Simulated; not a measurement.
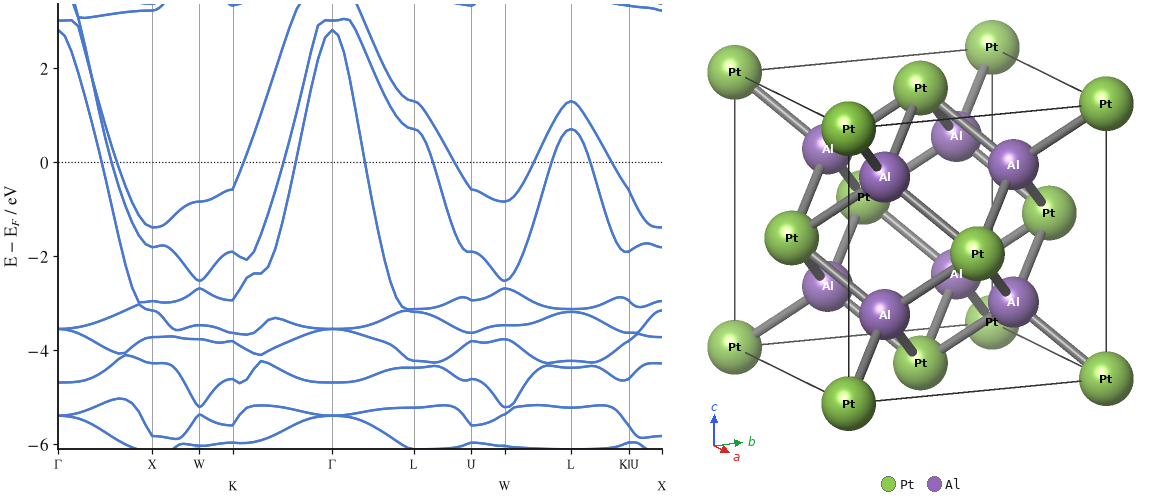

Band structure, beside the structure. Energies are counted from the Fermi level.

Structure: fluorite-type PtAl2, space group Fm-3m, 3 atoms in the primitive cell; cubic a = 5.910 Å.

Level of theory: PBEsol, built-in PAW, spin-orbit coupling, no magnetisation, 8×8×8 k mesh, 420 eV cutoff, Fermi-Dirac smearing of 0.05 eV.

Question: Does this material conduct, going by its bands?

Answer: A metal: 6 spinor bands cross the Fermi level along this path (the two partners of a degenerate pair count as two).

Question: On which lines of the path do bands cross the Fermi level?

Answer: Bands cross the Fermi level on Γ–X, K–Γ, Γ–L, L–U, W–L and L–K, and not on X–W, W–K, U–W and U–X.

The PAW data sets were made with another functional.

Timing: the PBEsol band structure with spin-orbit coupling behind this (3 atoms in its input) took 17 s (wall time) on 2 threads of AMD EPYC 7R43 (Zen 3), with a peak memory of 0.56 GiB. The host was shared, and the program was a development build.
